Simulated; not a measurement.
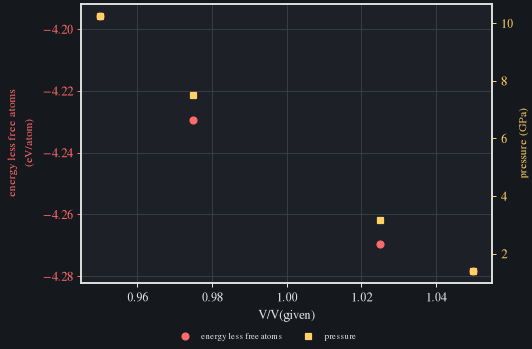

Plotted: energy less free atoms and pressure against V/V(given) for Sb, space group Fm-3m (No. 225).

Cell as given: a = 3.260 Å, b = 3.260 Å, c = 3.260 Å, α = 60.00°, β = 60.00°, γ = 60.00°; 1 atom.

Method: periodic Kohn-Sham DFT of a crystal at fixed atoms, scaled to the stated factor times the given cell; pressure positive in compression, energy less spherical unpolarised free atoms. Level: PBEsol.

method all-electron LAPW; relativity scalar; k mesh 12×12×12; occupations Fermi–Dirac; smearing width 0.05 eV; basis error target 1 (meV/atom); nucleus Gaussian.

V(given) is 24.49 Å³/atom.

The point at V/V(given) 1.000 is left out of the plot. What does the calculation give there?

```tsv
V/V(given)	energy less free atoms (eV/atom)	pressure (GPa)
1.000	-4.2538	5.171
```

Keep in mind: no spin-orbit coupling on heavy atoms; the volumes run don't bracket the minimum of the energy, so any equilibrium value is extrapolated.

Cost: 5 timed runs behind this needed 4.7 to 9.4 s of wall time each (median 4.8 s), on one thread of Arm Neoverse V1. Launch command: `dft run input.yaml --threads 1 --pin off --max-ram 3072MiB --backend cpu --events-out ev --progress --plain --runs-dir out`. The hosts were shared with other jobs. The program was a development build.
